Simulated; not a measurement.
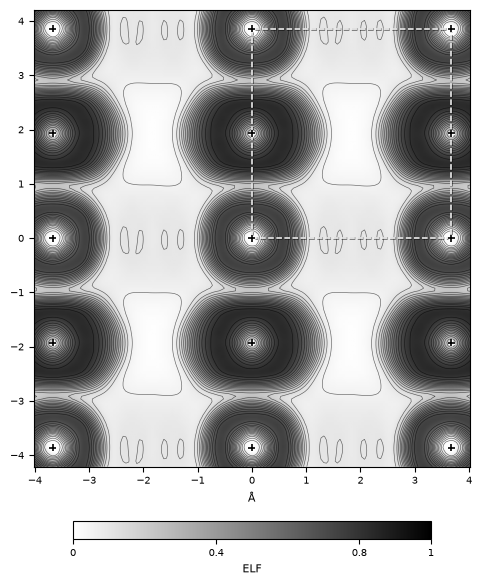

The electron localisation function on a plane through atoms (crosses mark nuclei in the plane).

Level of theory: DFT PBEsol, scalar-relativistic, plane waves, PAW.

Candidates:
A. YCo₅, a = 4.84 Å, b = 4.84 Å, c = 3.90 Å, α = 90.00°, β = 90.00°, γ = 120.00°. Space group P6/mmm; spin-polarised.
B. Ta₂O₅, a = 3.67 Å, b = 3.86 Å, c = 12.99 Å, α = 95.68°, β = 95.40°, γ = 90.00°. Space group P1; a cell that goes back to a database of computed crystals (as listed there, or changed since), not necessarily the ambient phase; not relaxed (largest force 1.5 eV/Å).

Q: Which system is this?

A: Candidate B: Ta₂O₅ on the (001) plane of the conventional cell, which holds Ta and O. Ta–O (1.93 Å): the ELF peaks at about 0.85 in the valence shell of O, 0.6 Å from its nucleus, and drops to about 0.25 between the two atoms (no shared electron pair shows on this line).

Of two timed runs behind this (inputs of 6 to 14 atoms), the shorter took 52 s of wall time and the longer 4.8 min, on 1 to 2 threads of Arm Neoverse V1 or Intel Xeon 6975P-C (Granite Rapids). Among them: PBEsol single point, 52 s on 2 threads. The hosts were shared, and the program was a development build.
